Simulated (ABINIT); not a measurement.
## AlP: geometry relaxation (part 2 of 2)

The same run, continued: AlP (F-43m, 2 atoms in the cell); Kohn-Sham DFT of a periodic cell, LDA, PseudoDojo NC SR LDA v0.4.1 standard, no spin polarisation (ABINIT 10.8.3); cutoff 653.07 eV, 6×6×6 k-mesh, fermi-dirac of 0.05 eV. The structure derives from an entry of the Crystallography Open Database.

Geometry of the input (Å; fractional positions):
```
0.0000  2.7255  2.7255
2.7255  0.0000  2.7255
2.7255  2.7255  0.0000
P  0.7500  0.7500  0.7500
Al 0.0000  0.0000  0.0000
```

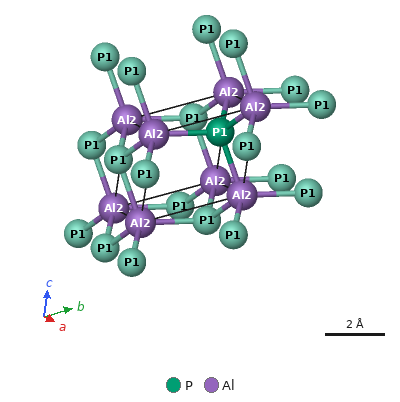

*The geometry at step 2 of the log (ball-and-stick view of the cell of the calculation, seen slightly off an axis; neighbours outside the cell are drawn fainter; atoms are numbered from 1 in the order of the input).*

**The program's output, continued**
```
 Cartesian coordinates (xcart) [bohr]
  7.71674362218293E+00  7.71674362218293E+00  7.71674362218293E+00
  0.00000000000000E+00  0.00000000000000E+00  0.00000000000000E+00
 Reduced coordinates (xred)
  7.50000000000000E-01  7.50000000000000E-01  7.50000000000000E-01
  0.00000000000000E+00  0.00000000000000E+00  0.00000000000000E+00
 Cartesian forces (fcart) [Ha/bohr]; max,rms= 0.00000E+00 0.00000E+00 (free atoms)
 -0.00000000000000E+00 -0.00000000000000E+00 -0.00000000000000E+00
 -0.00000000000000E+00 -0.00000000000000E+00 -0.00000000000000E+00
 Gradient of E wrt nuclear positions in reduced coordinates (gred)
  0.00000000000000E+00  0.00000000000000E+00  0.00000000000000E+00
  0.00000000000000E+00  0.00000000000000E+00  0.00000000000000E+00
 Scale of Primitive Cell (acell) [bohr]
  7.27541565856479E+00  7.27541565856479E+00  7.27541565856479E+00
 Real space primitive translations (rprimd) [bohr]
  0.00000000000000E+00  5.14449574812195E+00  5.14449574812195E+00
  5.14449574812195E+00  0.00000000000000E+00  5.14449574812195E+00
  5.14449574812195E+00  5.14449574812195E+00  0.00000000000000E+00
 Unitary Cell Volume (ucvol) [Bohr^3]=  2.72306766714636E+02
 Angles (23,13,12)= [degrees]
  6.00000000000000E+01  6.00000000000000E+01  6.00000000000000E+01
 Lengths [Bohr]
  7.27541565856479E+00  7.27541565856479E+00  7.27541565856479E+00
 Stress tensor in cartesian coordinates (strten) [Ha/bohr^3]
  2.84450641867210E-05  0.00000000000000E+00  0.00000000000000E+00
  0.00000000000000E+00  2.84450641867209E-05  0.00000000000000E+00
  0.00000000000000E+00  0.00000000000000E+00  2.84450641867210E-05
 Total energy (etotal) [Ha]= -9.36185234633003E+00

 Difference of energy with previous step (new-old):
           Absolute (Ha)=-3.17035E-05
           Relative     =-3.38646E-06

--- Iteration: ( 3/50) Internal Cycle: (1/1)
--------------------------------------------------------------------------------

---SELF-CONSISTENT-FIELD CONVERGENCE--------------------------------------------

--- !BeginCycle
iteration_state: {dtset: 1, itime: 3, icycle: 1, }
solver: {iscf: 7, nstep: 80, nline: 4, wfoptalg: 0, }
tolerances: {tolvrs: 1.00E-12, }
...

     iter   Etot(hartree)      deltaE(h)  residm     vres2
 ETOT  1  -9.3618511922482    -9.362E+00 6.453E-06 2.317E-01
 ETOT  2  -9.3618873947005    -3.620E-05 1.405E-07 1.245E-02
 ETOT  3  -9.3618892709821    -1.876E-06 8.705E-08 9.867E-04
 ETOT  4  -9.3618893618781    -9.090E-08 9.186E-08 6.164E-06
 ETOT  5  -9.3618893622697    -3.916E-10 1.889E-09 6.260E-08
 ETOT  6  -9.3618893622730    -3.267E-12 2.433E-09 2.401E-09
 ETOT  7  -9.3618893622731    -1.208E-13 7.483E-11 7.488E-12
 ETOT  8  -9.3618893622732    -9.237E-14 9.018E-11 4.924E-14

 At SCF step    8       vres2   =  4.92E-14 < tolvrs=  1.00E-12 =>converged.

 Cartesian components of stress tensor (hartree/bohr^3)
  sigma(1 1)= -4.81275471E-07  sigma(3 2)=  0.00000000E+00
  sigma(2 2)= -4.81275471E-07  sigma(3 1)=  0.00000000E+00
  sigma(3 3)= -4.81275471E-07  sigma(2 1)=  0.00000000E+00

--- !ResultsGS
iteration_state: {dtset: 1, itime: 3, icycle: 1, }
comment   : Summary of ground state results
lattice_vectors:
- [  0.0000000,   5.1279193,   5.1279193, ]
- [  5.1279193,   0.0000000,   5.1279193, ]
- [  5.1279193,   5.1279193,   0.0000000, ]
lattice_lengths: [   7.25197,    7.25197,    7.25197, ]
lattice_angles: [ 60.000,  60.000,  60.000, ] # degrees, (23, 13, 12)
lattice_volume:   2.6968298E+02
convergence: {deltae: -9.237E-14, res2:  4.924E-14, residm:  9.018E-11, diffor: null, }
etotal    :  -9.36188936E+00
entropy   :   0.00000000E+00
fermie    :   1.82208518E-01
cartesian_stress_tensor: # hartree/bohr^3
- [ -4.81275471E-07,   0.00000000E+00,   0.00000000E+00, ]
- [  0.00000000E+00,  -4.81275471E-07,   0.00000000E+00, ]
- [  0.00000000E+00,   0.00000000E+00,  -4.81275471E-07, ]
pressure_GPa:   1.4160E-02
xred      :
- [  7.5000E-01,   7.5000E-01,   7.5000E-01,  P]
- [  0.0000E+00,   0.0000E+00,   0.0000E+00, Al]
cartesian_forces: # hartree/bohr
- [ -0.00000000E+00,  -0.00000000E+00,  -0.00000000E+00, ]
- [ -0.00000000E+00,  -0.00000000E+00,  -0.00000000E+00, ]
force_length_stats: {min:   0.00000000E+00, max:   0.00000000E+00, mean:   0.00000000E+00, }
...

 Integrated electronic density in atomic spheres:
 ------------------------------------------------
 Atom  Sphere_radius  Integrated_density
    1        2.00000          2.86261555
    2        2.00000          0.94189688

---OUTPUT-----------------------------------------------------------------------

 Cartesian coordinates (xcart) [bohr]
  7.69187895011634E+00  7.69187895011634E+00  7.69187895011634E+00
  0.00000000000000E+00  0.00000000000000E+00  0.00000000000000E+00
 Reduced coordinates (xred)
  7.50000000000000E-01  7.50000000000000E-01  7.50000000000000E-01
  0.00000000000000E+00  0.00000000000000E+00  0.00000000000000E+00
 Cartesian forces (fcart) [Ha/bohr]; max,rms= 0.00000E+00 0.00000E+00 (free atoms)
 -0.00000000000000E+00 -0.00000000000000E+00 -0.00000000000000E+00
 -0.00000000000000E+00 -0.00000000000000E+00 -0.00000000000000E+00
 Gradient of E wrt nuclear positions in reduced coordinates (gred)
  0.00000000000000E+00  0.00000000000000E+00  0.00000000000000E+00
  0.00000000000000E+00  0.00000000000000E+00  0.00000000000000E+00
 Scale of Primitive Cell (acell) [bohr]
  7.25197302092444E+00  7.25197302092444E+00  7.25197302092444E+00
 Real space primitive translations (rprimd) [bohr]
  0.00000000000000E+00  5.12791930007756E+00  5.12791930007756E+00
  5.12791930007756E+00  0.00000000000000E+00  5.12791930007756E+00
  5.12791930007756E+00  5.12791930007756E+00  0.00000000000000E+00
 Unitary Cell Volume (ucvol) [Bohr^3]=  2.69682981807480E+02
 Angles (23,13,12)= [degrees]
  6.00000000000000E+01  6.00000000000000E+01  6.00000000000000E+01
 Lengths [Bohr]
  7.25197302092444E+00  7.25197302092444E+00  7.25197302092444E+00
 Stress tensor in cartesian coordinates (strten) [Ha/bohr^3]
 -4.81275471316640E-07  0.00000000000000E+00  0.00000000000000E+00
  0.00000000000000E+00 -4.81275471316640E-07  0.00000000000000E+00
  0.00000000000000E+00  0.00000000000000E+00 -4.81275471316748E-07
 Total energy (etotal) [Ha]= -9.36188936227317E+00

 Difference of energy with previous step (new-old):
           Absolute (Ha)=-3.70159E-05
           Relative     =-3.95390E-06

--- Iteration: ( 4/50) Internal Cycle: (1/1)
--------------------------------------------------------------------------------

---SELF-CONSISTENT-FIELD CONVERGENCE--------------------------------------------

--- !BeginCycle
iteration_state: {dtset: 1, itime: 4, icycle: 1, }
solver: {iscf: 7, nstep: 80, nline: 4, wfoptalg: 0, }
tolerances: {tolvrs: 1.00E-12, }
...

     iter   Etot(hartree)      deltaE(h)  residm     vres2
 ETOT  1  -9.3618893620699    -9.362E+00 1.254E-10 6.325E-05
 ETOT  2  -9.3618893719576    -9.888E-09 3.520E-11 3.390E-06
 ETOT  3  -9.3618893724693    -5.116E-10 2.577E-11 2.684E-07
 ETOT  4  -9.3618893724940    -2.479E-11 2.492E-11 1.704E-09
 ETOT  5  -9.3618893724942    -1.634E-13 5.071E-13 1.708E-11
 ETOT  6  -9.3618893724942     4.619E-14 6.606E-13 6.492E-13

 At SCF step    6       vres2   =  6.49E-13 < tolvrs=  1.00E-12 =>converged.

 Cartesian components of stress tensor (hartree/bohr^3)
  sigma(1 1)=  5.94132144E-09  sigma(3 2)=  0.00000000E+00
  sigma(2 2)=  5.94132144E-09  sigma(3 1)=  0.00000000E+00
  sigma(3 3)=  5.94132144E-09  sigma(2 1)=  0.00000000E+00

--- !ResultsGS
iteration_state: {dtset: 1, itime: 4, icycle: 1, }
comment   : Summary of ground state results
lattice_vectors:
- [  0.0000000,   5.1281925,   5.1281925, ]
- [  5.1281925,   0.0000000,   5.1281925, ]
- [  5.1281925,   5.1281925,   0.0000000, ]
lattice_lengths: [   7.25236,    7.25236,    7.25236, ]
lattice_angles: [ 60.000,  60.000,  60.000, ] # degrees, (23, 13, 12)
lattice_volume:   2.6972609E+02
convergence: {deltae:  4.619E-14, res2:  6.492E-13, residm:  6.606E-13, diffor: null, }
etotal    :  -9.36188937E+00
entropy   :   0.00000000E+00
fermie    :   1.82161879E-01
cartesian_stress_tensor: # hartree/bohr^3
- [  5.94132144E-09,   0.00000000E+00,   0.00000000E+00, ]
- [  0.00000000E+00,   5.94132144E-09,   0.00000000E+00, ]
- [  0.00000000E+00,   0.00000000E+00,   5.94132144E-09, ]
pressure_GPa:  -1.7480E-04
xred      :
- [  7.5000E-01,   7.5000E-01,   7.5000E-01,  P]
- [  0.0000E+00,   0.0000E+00,   0.0000E+00, Al]
cartesian_forces: # hartree/bohr
- [ -0.00000000E+00,  -0.00000000E+00,  -0.00000000E+00, ]
- [ -0.00000000E+00,  -0.00000000E+00,  -0.00000000E+00, ]
force_length_stats: {min:   0.00000000E+00, max:   0.00000000E+00, mean:   0.00000000E+00, }
...

 Integrated electronic density in atomic spheres:
 ------------------------------------------------
 Atom  Sphere_radius  Integrated_density
    1        2.00000          2.86282767
    2        2.00000          0.94195685

---OUTPUT-----------------------------------------------------------------------

 Cartesian coordinates (xcart) [bohr]
  7.69228872724886E+00  7.69228872724886E+00  7.69228872724886E+00
  0.00000000000000E+00  0.00000000000000E+00  0.00000000000000E+00
 Reduced coordinates (xred)
  7.50000000000000E-01  7.50000000000000E-01  7.50000000000000E-01
  0.00000000000000E+00  0.00000000000000E+00  0.00000000000000E+00
 Cartesian forces (fcart) [Ha/bohr]; max,rms= 0.00000E+00 0.00000E+00 (free atoms)
 -0.00000000000000E+00 -0.00000000000000E+00 -0.00000000000000E+00
 -0.00000000000000E+00 -0.00000000000000E+00 -0.00000000000000E+00
 Gradient of E wrt nuclear positions in reduced coordinates (gred)
  0.00000000000000E+00  0.00000000000000E+00  0.00000000000000E+00
  0.00000000000000E+00  0.00000000000000E+00  0.00000000000000E+00
 Scale of Primitive Cell (acell) [bohr]
  7.25235936251001E+00  7.25235936251001E+00  7.25235936251001E+00
 Real space primitive translations (rprimd) [bohr]
  0.00000000000000E+00  5.12819248483258E+00  5.12819248483258E+00
  5.12819248483258E+00  0.00000000000000E+00  5.12819248483258E+00
  5.12819248483258E+00  5.12819248483258E+00  0.00000000000000E+00
 Unitary Cell Volume (ucvol) [Bohr^3]=  2.69726085374411E+02
 Angles (23,13,12)= [degrees]
  6.00000000000000E+01  6.00000000000000E+01  6.00000000000000E+01
 Lengths [Bohr]
  7.25235936251001E+00  7.25235936251001E+00  7.25235936251001E+00
 Stress tensor in cartesian coordinates (strten) [Ha/bohr^3]
  5.94132143710933E-09  0.00000000000000E+00  0.00000000000000E+00
  0.00000000000000E+00  5.94132143689249E-09  0.00000000000000E+00
  0.00000000000000E+00  0.00000000000000E+00  5.94132143732617E-09
 Total energy (etotal) [Ha]= -9.36188937249416E+00

 Difference of energy with previous step (new-old):
           Absolute (Ha)=-1.02210E-08
           Relative     =-1.09177E-09

 At Broyd/MD step   4, gradients are converged :
  max grad (force/stress) = 5.9413E-07 < tolmxf= 2.0000E-05 ha/bohr (free atoms)

================================================================================

 ----iterations are completed or convergence reached----

 Mean square residual over all n,k,spin=   94.028E-16; max=  66.056E-14
 reduced coordinates (array xred) for    2 atoms
       0.750000000000      0.750000000000      0.750000000000
       0.000000000000      0.000000000000      0.000000000000
 rms dE/dt=  0.0000E+00; max dE/dt=  0.0000E+00; dE/dt below (all hartree)
    1       0.000000000000      0.000000000000      0.000000000000
    2       0.000000000000      0.000000000000      0.000000000000

 cartesian coordinates (angstrom) at end:
    1      4.07058389138461     4.07058389138461     4.07058389138461
    2      0.00000000000000     0.00000000000000     0.00000000000000

 cartesian forces (hartree/bohr) at end:
    1     -0.00000000000000    -0.00000000000000    -0.00000000000000
    2     -0.00000000000000    -0.00000000000000    -0.00000000000000
 frms,max,avg= 0.0000000E+00 0.0000000E+00   0.000E+00  0.000E+00  0.000E+00 h/b

 cartesian forces (eV/Angstrom) at end:
    1     -0.00000000000000    -0.00000000000000    -0.00000000000000
    2     -0.00000000000000    -0.00000000000000    -0.00000000000000
 frms,max,avg= 0.0000000E+00 0.0000000E+00   0.000E+00  0.000E+00  0.000E+00 e/A
 length scales=  7.252359362510  7.252359362510  7.252359362510 bohr
              =  3.837783297316  3.837783297316  3.837783297316 angstroms
 Fermi (or HOMO) energy (hartree) =   0.18216   Average Vxc (hartree)=  -0.34238
 Eigenvalues (hartree) for nkpt=  16  k points:
 kpt#   1, nband=  8, wtk=  0.00463, kpt=  0.0000  0.0000  0.0000 (reduced coord)
  -0.27084    0.15610    0.15610    0.15610    0.27518    0.32136    0.32136    0.32136
      occupation numbers for kpt#   1
   2.00000    2.00000    2.00000    2.00000    0.00000    0.00000    0.00000    0.00000
 prteigrs : prtvol=0 or 1, do not print more k-points.

--- !EnergyTerms
iteration_state     : {dtset: 1, itime: 4, icycle: 1, }
comment             : Components of total free energy in Hartree
kinetic             :  3.41971558848992E+00
hartree             :  9.05532520289123E-01
xc                  : -3.18028607232104E+00
Ewald energy        : -8.77226187164971E+00
psp_core            :  2.25592541126955E-01
local_psp           : -3.46867233254251E+00
non_local_psp       :  1.50849025523951E+00
internal            : -9.36188937136775E+00
'-kT*entropy'       : -1.12640861967080E-09
total_energy        : -9.36188937249416E+00
total_energy_eV     : -2.54749987707083E+02
band_energy         : -7.61772920497070E-02
...

 Cartesian components of stress tensor (hartree/bohr^3)
  sigma(1 1)=  5.94132144E-09  sigma(3 2)=  0.00000000E+00
  sigma(2 2)=  5.94132144E-09  sigma(3 1)=  0.00000000E+00
  sigma(3 3)=  5.94132144E-09  sigma(2 1)=  0.00000000E+00

-Cartesian components of stress tensor (GPa)         [Pressure= -1.7480E-04 GPa]
- sigma(1 1)=  1.74799712E-04  sigma(3 2)=  0.00000000E+00
- sigma(2 2)=  1.74799712E-04  sigma(3 1)=  0.00000000E+00
- sigma(3 3)=  1.74799712E-04  sigma(2 1)=  0.00000000E+00

== END DATASET(S) ==============================================================
================================================================================

 -outvars: echo values of variables after computation  --------
            acell      7.2523593625E+00  7.2523593625E+00  7.2523593625E+00 Bohr
           etotal     -9.3618893725E+00
            fcart     -0.0000000000E+00 -0.0000000000E+00 -0.0000000000E+00
                      -0.0000000000E+00 -0.0000000000E+00 -0.0000000000E+00
            rprim      0.0000000000E+00  7.0710678119E-01  7.0710678119E-01
                       7.0710678119E-01  0.0000000000E+00  7.0710678119E-01
                       7.0710678119E-01  7.0710678119E-01  0.0000000000E+00
           strten      5.9413214371E-09  5.9413214369E-09  5.9413214373E-09
                       0.0000000000E+00  0.0000000000E+00  0.0000000000E+00
           xangst      4.0705838914E+00  4.0705838914E+00  4.0705838914E+00
                       0.0000000000E+00  0.0000000000E+00  0.0000000000E+00
             xred      7.5000000000E-01  7.5000000000E-01  7.5000000000E-01
                       0.0000000000E+00  0.0000000000E+00  0.0000000000E+00
 Calculation completed.
```

**Trajectory as extended XYZ (Å, eV, eV/Å), 4 frames, from step=0 to step=3**
```
2
Lattice="0.0000 2.7255 2.7255 2.7255 0.0000 2.7255 2.7255 2.7255 0.0000" Properties=species:S:1:pos:R:3:forces:R:3 step=0 energy=-254.74812
P     4.0883    4.0883    4.0883    0.0000   0.0000   0.0000
Al    0.0000    0.0000    0.0000    0.0000   0.0000   0.0000
2
Lattice="0.0000 2.7224 2.7224 2.7224 0.0000 2.7224 2.7224 2.7224 0.0000" Properties=species:S:1:pos:R:3:forces:R:3 step=1 energy=-254.74898
P     4.0835    4.0835    4.0835    0.0000   0.0000   0.0000
Al    0.0000    0.0000    0.0000    0.0000   0.0000   0.0000
2
Lattice="0.0000 2.7136 2.7136 2.7136 0.0000 2.7136 2.7136 2.7136 0.0000" Properties=species:S:1:pos:R:3:forces:R:3 step=2 energy=-254.74999
P     4.0704    4.0704    4.0704    0.0000   0.0000   0.0000
Al    0.0000    0.0000    0.0000    0.0000   0.0000   0.0000
2
Lattice="0.0000 2.7137 2.7137 2.7137 0.0000 2.7137 2.7137 2.7137 0.0000" Properties=species:S:1:pos:R:3:forces:R:3 step=3 energy=-254.74999
P     4.0706    4.0706    4.0706    0.0000   0.0000   0.0000
Al    0.0000    0.0000    0.0000    0.0000   0.0000   0.0000
```

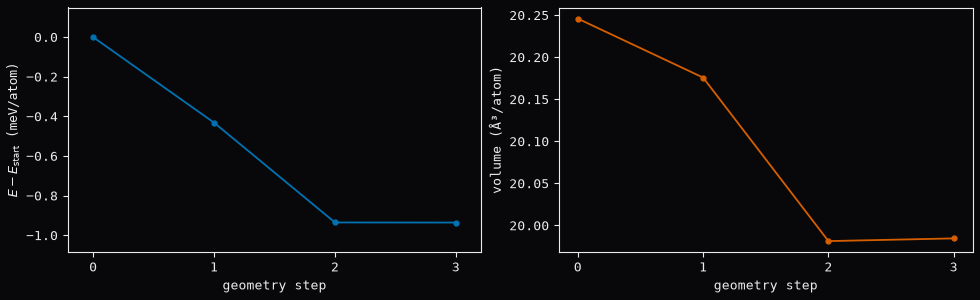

*Progress of the relaxation, step by step (steps are counted from 0).*

No atom moves by more than 0.005 Å relative to the cell. The volume changes by −1.3 %, with a = b = c 5.451 → 5.427 Å (−0.4 %). Among the contacts that change: P1–Al2 2.360 → 2.350 Å. The space group stays F-43m (No. 216). After 3 geometry steps the energy has fallen by 0.9 meV per atom. All forces vanish by symmetry, so only the cell relaxes. (Atoms are counted from 1 in the order of the input.)

**Results in brief**

| quantity | value |
| --- | --- |
| outcome | converged |
| space group (tolerance 0.01 Å) | F-43m (216) |
| electrons treated | 8 |
| free energy | −254.7500 eV |
| Fermi energy | 4.957 eV |
| gap on the k-point mesh | 1.42 eV |
| pressure | 0.00 GPa |
| final volume | 39.97 Å³ |
| largest force (length of the vector) at the end | under 0.001 eV/Å |
| final cell | a = 3.838 Å, b = 3.838 Å, c = 3.838 Å, α = 60.00°, β = 60.00°, γ = 60.00° |

Hardware: one thread of Intel Xeon at 2.7 GHz. The host was shared with other jobs.
